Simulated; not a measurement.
# Two runs on MgO

System: MgO (8 atoms in the cell).
Method of run A: DFT PBE, scalar-relativistic, plane waves, PAW, no spin polarisation.

The structure derives from a Materials Project entry. Text and figures count atoms from 1; the logs count them from 0 in places.

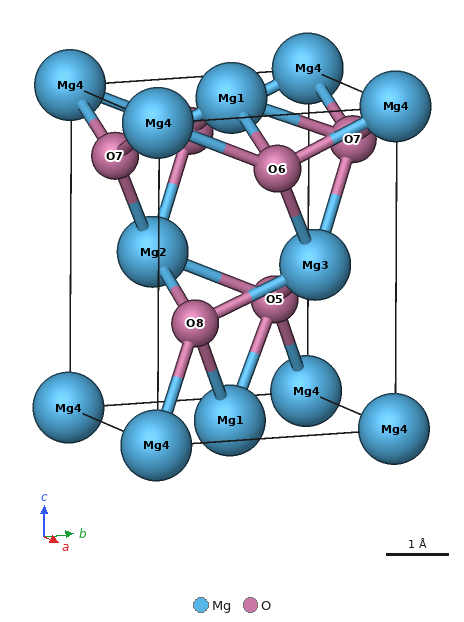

Figure 1. The input geometry (ball-and-stick view of the cell of the calculation, set on other vectors, seen slightly off an axis; atoms are numbered from 1 in the order of the input). Near neighbours in the crystal (not all of them lie inside the picture): Mg has 6 O at 2.07 to 2.30 Å; O has 6 Mg at 2.07 to 2.30 Å.

**The input, run A**
```yaml
crystal:
  lattice:
    - [1.516583304, 2.5529770539, 2.7545016926]
    - [-1.455772997, -2.4677997675, 2.6403041057]
    - [4.6562730704, -2.6245528557, 0.0095646781]
  atoms:
    - { symbol: Mg, position: [0.4923584656, 0.5104845251, -0.0059514596] }
    - { symbol: Mg, position: [0.2522347063, 0.7489561214, 0.5012939591] }
    - { symbol: Mg, position: [0.752714216, 0.2525257159, 0.4936234753] }
    - { symbol: Mg, position: [-0.0058720798, 0.0001385188, 0.0019805204] }
    - { symbol: O, position: [0.7595628621, 0.7305263395, 0.3299870137] }
    - { symbol: O, position: [0.4985617054, 1.0006525133, 0.8342062337] }
    - { symbol: O, position: [0.0028654383, 0.5079019999, 0.8399710951] }
    - { symbol: O, position: [0.2475746861, 0.2488142661, 0.3382224956] }
basis:
  ecutwfc: 420
kpoints:
  mp_grid: { grid: [6, 6, 6] }
hamiltonian:
  xc: pbe
scf:
  occupations: { method: gaussian, width: 0.05 }
output:
  forces: true
  stress: true
  eigenvalues: true
  write_density: true
  write_potential: true
  elf: true
  volumetric_format: npy
```

Command:
```bash
dft run input.yaml --threads 1 --pin off --max-ram 2560MiB --backend cpu --events-out ev --progress --plain --runs-dir out
```

Hardware: 1 thread of Intel Xeon (Granite Rapids), 32 GiB of memory available, shared host.

**Output, shortened to warnings, some set-up lines, iterations and results (run A)**
```
Basis set: ecut = 420 eV, 1635 PW (Γ), exchange–correlation on 60×54×72 points (8 copies of the dense FFT grid, shifted against one another)
Symmetry: 1 space group operations
k-points: 112 of 216 (time reversal used)
Initial density: superposition of atomic densities (neutral atoms: chi_scale 0, normalization atom), corrected by the library's trained network
[...]
SCF iter   1: F=—  HF=-9973.608129 eV  |F-HF|=—  |Δ(HF+E_count)|=         —  Δρ=2.18e-3  dr2=3.55e-3  ethr=1.77e-3  ⟨swp⟩=6.8  Hψ=19345  notcnv=0  defer=17
SCF iter   2: F=—  HF=-9973.607934 eV  |F-HF|=—  |Δ(HF+E_count)|=   1.94e-4  Δρ=9.36e-4  dr2=6.75e-4  ethr=5.55e-6  ⟨swp⟩=2.2  Hψ=7592  notcnv=0  defer=49
SCF iter   3: F=—  HF=-9973.608303 eV  |F-HF|=—  |Δ(HF+E_count)|=   3.68e-4  Δρ=2.66e-4  dr2=4.59e-5  ethr=1.06e-6  ⟨swp⟩=2.0  Hψ=5417  notcnv=0  defer=49
SCF iter   4: F=—  HF=-9973.608418 eV  |F-HF|=—  |Δ(HF+E_count)|=   1.15e-4  Δρ=5.68e-5  dr2=2.25e-6  ethr=7.18e-8  ⟨swp⟩=2.0  Hψ=6919  notcnv=0  defer=49
SCF iter   5: F=—  HF=-9973.608418 eV  |F-HF|=—  |Δ(HF+E_count)|=   3.38e-7  Δρ=1.65e-5  dr2=1.00e-7  ethr=3.52e-9  ⟨swp⟩=2.1  Hψ=6565  notcnv=0  defer=49
SCF iter   6: F=-9973.608418 eV  HF=-9973.608418 eV  |F-HF|=6.71e-10  |Δ(HF+E_count)|=   1.74e-7  Δρ=2.03e-6  dr2=2.52e-9  ethr=1.56e-10  ⟨swp⟩=11.3  Hψ=29223  notcnv=0
SCF 1 converged in 6 iterations: F = -9973.608418 eV  dr2 = 2.52e-9
SCF converged after 6 iterations
Free energy (F): -9973.608418 eV
Harris-Foulkes:  -9973.608418 eV  (|F-HF|=6.71e-10)
Internal energy: -9973.608418 eV  (E = F + TS)
E sigma→0 (E₀):  -9973.608418 eV
Fermi energy:    8.723922 eV
--- Per-component energies (eV) ---
  E_band       = -1262.517271
  E_kinetic    = 1012.822603
  E_local      = -6773.905127  (includes V_loc(G=0)·N_el)
  E_nonlocal   = 571.130186
  E_hartree    = 2357.525890
  E_xc         = -417.641996
  E_vxc        = -534.937109  (∫ρ·V_xc dr)
  E_paw        = -1800.707916  (= ΣΔE_a)
  E_vpaw       = -252.687136  (= ΣTr[D̂ρ^β])
  E_aug_tail   = 0.009730  (compensation charges beyond the density's cutoff)
  E_ewald      = -4922.841788
  E_smearing   = -0.000000  (= −TS)
  E_closure    = 0.000000  (closes the sum)
  Σ components = -9973.608418   (vs F -9973.608418, Δ=0.00e0)
--- Forces (eV/Å), atoms counted from 1 ---
  atom   1  Mg     0.25504868     0.25890674    -0.13458018
  atom   2  Mg    -0.07039221    -0.01910259    -0.00374908
  atom   3  Mg     0.16715523     0.08442007    -0.17288513
  atom   4  Mg    -0.08895479     0.01256600     0.18588589
  atom   5  O     -0.24352667    -0.68234734     0.21762507
  atom   6  O     -0.04881766    -0.00818748     0.24548200
  atom   7  O     -0.11883426     0.16442305    -0.24574536
  atom   8  O      0.14833807     0.18930145    -0.09203160
  max |Σ_I F_I| component: 2.01e-5 eV/Å
--- Stress (GPa, compression-positive) ---
      -11.409750       4.242826      -0.116184
        4.242827      -2.093204       0.053791
       -0.116185       0.053791      -1.225468
  P = ⅓ Tr σ = -4.9095 GPa (-49.095 kbar)
```

The input of run B differs as follows (lines with − go, lines with + come):
```diff
+  dispersion: d4
+  initial_density: { chi_scale: 0.3 }
+  eigensolver: { kind: davidson }
-  write_density: true
-  write_potential: true
-  elf: true
-  volumetric_format: npy
```

What does this change do to the results?

The total energies belong to different models, so their difference says nothing on which is more stable or more accurate. The pressure goes from −4.91 to −7.26 GPa. The dispersion correction adds attraction between all atoms, which pulls the cell inwards and lowers the pressure. The SCF takes 9 iterations against 6. On the same kind of shared host run B took about 1.6 times as long. The two runs start from different initial densities, which also moves the count.

**Output, shortened to warnings, some set-up lines, iterations and results (run B)**
```
Basis set: ecut = 420 eV, 1635 PW (Γ), exchange–correlation on 60×54×72 points (8 copies of the dense FFT grid, shifted against one another)
Symmetry: 1 space group operations
k-points: 112 of 216 (time reversal used)
Initial density: superposition of atomic densities (chi_scale 0.3, normalization cell, long waves kept (reshape's long-wave potential 0.02 eV rms))
[...]
SCF iter   1: F=—  HF=-10010.418033 eV  |F-HF|=—  |Δ(HF+E_count)|=         —  Δρ=4.14e-1  dr2=1.38e2  ethr=1.00e-1  ⟨swp⟩=6.0  Hψ=16012  notcnv=0
SCF iter   2: F=—  HF=-9984.746376 eV  |F-HF|=—  |Δ(HF+E_count)|=    2.57e1  Δρ=1.95e-1  dr2=3.46e1  ethr=1.00e-1  ⟨swp⟩=3.2  Hψ=10486  notcnv=0  defer=2
SCF iter   3: F=—  HF=-9975.266486 eV  |F-HF|=—  |Δ(HF+E_count)|=    9.48e0  Δρ=3.61e-2  dr2=1.33e0  ethr=2.07e-3  ⟨swp⟩=2.9  Hψ=20418  notcnv=0  defer=1
SCF iter   4: F=—  HF=-9974.758181 eV  |F-HF|=—  |Δ(HF+E_count)|=   5.08e-1  Δρ=1.11e-2  dr2=4.33e-2  ethr=2.07e-3  ⟨swp⟩=3.3  Hψ=10634  notcnv=0  defer=10
SCF iter   5: F=—  HF=-9974.761199 eV  |F-HF|=—  |Δ(HF+E_count)|=   3.02e-3  Δρ=2.80e-3  dr2=4.69e-3  ethr=6.76e-5  ⟨swp⟩=4.1  Hψ=13693  notcnv=0  defer=8
SCF iter   6: F=—  HF=-9974.763012 eV  |F-HF|=—  |Δ(HF+E_count)|=   1.81e-3  Δρ=8.83e-4  dr2=4.97e-4  ethr=7.32e-6  ⟨swp⟩=3.0  Hψ=8236  notcnv=0
SCF iter   7: F=—  HF=-9974.763196 eV  |F-HF|=—  |Δ(HF+E_count)|=   1.84e-4  Δρ=1.22e-4  dr2=1.31e-5  ethr=7.76e-7  ⟨swp⟩=3.0  Hψ=9192  notcnv=0
SCF iter   8: F=—  HF=-9974.763300 eV  |F-HF|=—  |Δ(HF+E_count)|=   1.04e-4  Δρ=5.04e-5  dr2=1.08e-6  ethr=2.05e-8  ⟨swp⟩=4.0  Hψ=12612  notcnv=0
SCF iter   9: F=-9974.763300 eV  HF=-9974.763300 eV  |F-HF|=3.70e-8  |Δ(HF+E_count)|=   4.56e-7  Δρ=1.02e-5  dr2=6.16e-8  ethr=1.69e-9  ⟨swp⟩=3.0  Hψ=10448  notcnv=0
SCF 1 converged in 9 iterations: F = -9974.763300 eV  dr2 = 6.16e-8
  Residual-converged pass: ⟨swp⟩=3.0  Hψ=9607  notcnv=0  max |occ|·‖R‖ = 6.4e-6 eV (tolerance 6.7e-6 eV)  dr2=6.36e-8  dr2_onsite=2.02e-8  max |Δocc| = 1.7e-291
SCF converged after 9 iterations
Free energy (F): -9974.763300 eV
Harris-Foulkes:  -9974.763300 eV  (|F-HF|=3.70e-8)
Internal energy: -9974.763300 eV  (E = F + TS)
E sigma→0 (E₀):  -9974.763300 eV
Fermi energy:    8.723918 eV
--- Per-component energies (eV) ---
  E_band       = -1262.506118
  E_kinetic    = 1012.822870
  E_local      = -6773.897182  (includes V_loc(G=0)·N_el)
  E_nonlocal   = 571.128245
  E_hartree    = 2357.520707
  E_xc         = -417.642333
  E_vxc        = -534.937561  (∫ρ·V_xc dr)
  E_paw        = -1800.708665  (= ΣΔE_a)
  E_vpaw       = -252.683541  (= ΣTr[D̂ρ^β])
  E_aug_tail   = 0.009730  (compensation charges beyond the density's cutoff)
  E_ewald      = -4922.841788
  E_disp       = -1.154882  (pairwise vdW)
  E_smearing   = -0.000000  (= −TS)
  E_closure    = 0.000000  (closes the sum)
  Σ components = -9974.763300   (vs F -9974.763300, Δ=0.00e0)
--- Forces (eV/Å), atoms counted from 1 ---
  atom   1  Mg     0.24796376     0.26104788    -0.13379871
  atom   2  Mg    -0.07487590    -0.01699119    -0.00526979
  atom   3  Mg     0.15846945     0.08745649    -0.16833549
  atom   4  Mg    -0.09205800     0.01702879     0.18345791
  atom   5  O     -0.23895443    -0.68413545     0.21579766
  atom   6  O     -0.04269080    -0.00979886     0.24423819
  atom   7  O     -0.11272860     0.16074685    -0.24163782
  atom   8  O      0.15475666     0.18483694    -0.09442666
  max |Σ_I F_I| component: 1.91e-4 eV/Å
--- Stress (GPa, compression-positive) ---
      -13.768875       4.224326      -0.089727
        4.224327      -4.435242       0.089461
       -0.089727       0.089461      -3.588662
  P = ⅓ Tr σ = -7.2643 GPa (-72.643 kbar)
```

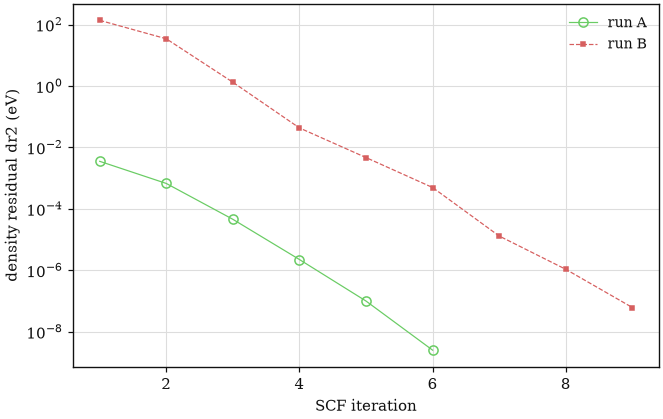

Figure 2. Convergence of the two runs: density residual dr2 against the SCF iteration. Run A takes 6 iterations in all, and run B takes 9.

**The two runs side by side**

| quantity | run A | run B |
| --- | --- | --- |
| outcome | converged | converged |
| free energy per atom (eV) | −1246.7011 | −1246.8454 |
| gap on the mesh (eV) | 2.57 | 2.57 |
| pressure (GPa) | −4.91 | −7.26 |
| largest force (eV/Å) | 0.756 | 0.756 |
| SCF iterations | 6 | 9 |
| irreducible k-points | 112 | 112 |
| plane waves at Γ | 1635 | 1635 |
| wall time (shared host) | 17 s | 27 s |
